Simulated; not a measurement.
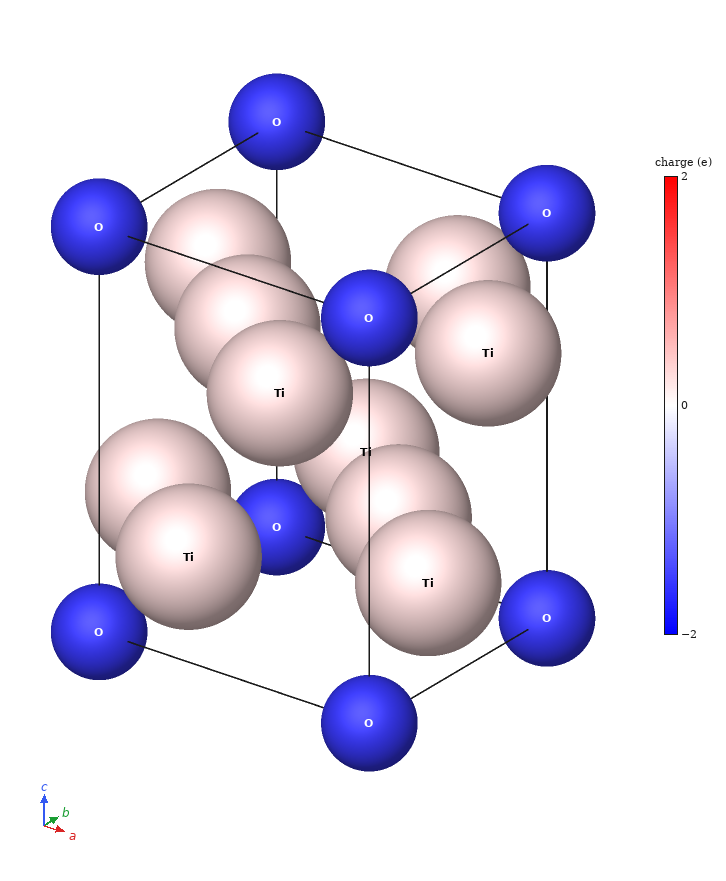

Figure: spheres-only view slightly off an axis. The edges of the simulation cell are marked. The atoms of this Ti6O cell are coloured by their Bader charge.

Level of theory: DFT PBE+U, scalar-relativistic, plane waves, PAW. Settings were a basis cut at 420 eV, k-points on a 12×12×8 grid, Gaussian smearing of 0.1 eV, U_eff = 4.00 eV on Ti d, no spin polarisation.

What do the colours say about charge transfer?

Answer. Most positive: Ti; most negative: O. Charges: about Ti +0.3 e; O -1.5 e.

The model was built from a structure as deposited in the Crystallography Open Database. Earlier steps of the study, as a rule a relaxation of our own, may have changed the cell and positions, so they can lie some per cent off the listed ones. It went into a calculation with the program.

At this level of theory the run's own cell isn't at rest (compressed, at 5 GPa), so its distances can differ from those at equilibrium, the more so the softer the solid.

Run time: a run of the PBE+U single point behind this (7 atoms in its input) needed 1.7 min of wall time on one thread of AMD EPYC 9R45 (Zen 5), with a peak memory of 2 GiB. The host was shared, so the time is rough. The program was a development build.
